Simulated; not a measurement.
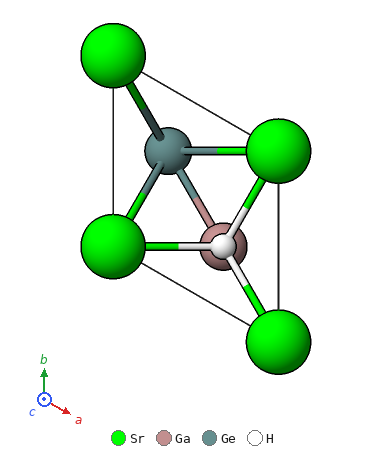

An orthographic ball-and-stick view of the structure, along the c axis. The frame is the conventional unit cell; atoms at its boundary are shown with their periodic copies.

The box has a = 4.22 Å, b = 4.22 Å, c = 4.97 Å, α = 90.00°, β = 90.00°, γ = 120.00°.

The composition is SrGaGeH.

> What is H bonded to?

Three Sr and one Ga in a distorted tetrahedral arrangement (about 2.5 Å to Sr, 1.7 Å to Ga).

> Describe the bonded network.

With all bonds counted the structure is a three-dimensional framework. Leaving out the bonds to Sr, what remains is GaGeH layers parallel to (001).

Origin of the cell: a structure as deposited in the Crystallography Open Database. Earlier steps of the study may have refined or changed the cell and positions. It was the input of a calculation with the program.

Timing: a run of the PBEsol single point behind this (4 atoms in its input) took 5 s of wall time on one thread (processor not recorded). The program was a development build.
